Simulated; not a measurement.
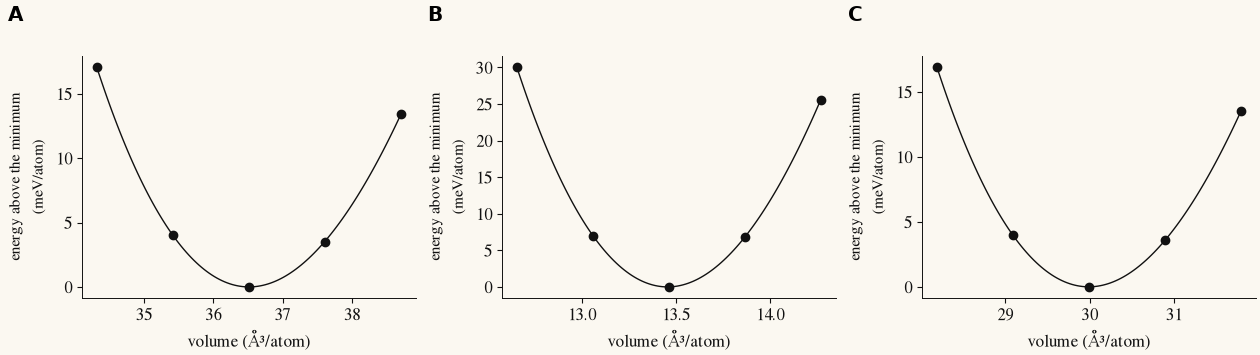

Each panel shows the energy above the minimum against volume for one of these solids: GaSb, F-43m (No. 216); InSb, F-43m (No. 216); V, Im-3m (No. 229).

Calculation: third-order Birch-Murnaghan fit to density functional energies at scaled volumes of the given relaxed cell, shape and atoms relaxed at each volume (as far as symmetry leaves them free); energies count from the fitted minimum; plane waves with PAW datasets, Γ-centred k mesh. Level: PBE, no spin polarisation.

Match the panels to the solids.

A is InSb (energy above the minimum from 0.0 meV/atom to 17.1 meV/atom, V0 36.51 Å³/atom, B0 36.7 GPa); B is V (energy above the minimum from 0.0 meV/atom to 30.1 meV/atom, V0 13.46 Å³/atom, B0 183 GPa); C is GaSb (energy above the minimum from 0.0 meV/atom to 16.9 meV/atom, V0 29.99 Å³/atom, B0 44.7 GPa).

For GaSb, limits of the calculation: a crossing between the sampled k points may be missed; the gap is small or closes, and spin-orbit coupling could change it.

For InSb, limits of the calculation: the gap is small or closes, and spin-orbit coupling could change it.

Wall times, where recorded: PBE single point (12 runs), 2.7 to 11 s each on one thread; PBE cell relaxation (3 runs), 9.5 to 53 s each on 1 to 2 threads. They ran on various AMD EPYC, Arm Neoverse and Intel Xeon processors. Each time covers all that its run computed. The hosts were shared, so the times are rough. The program was a development build.
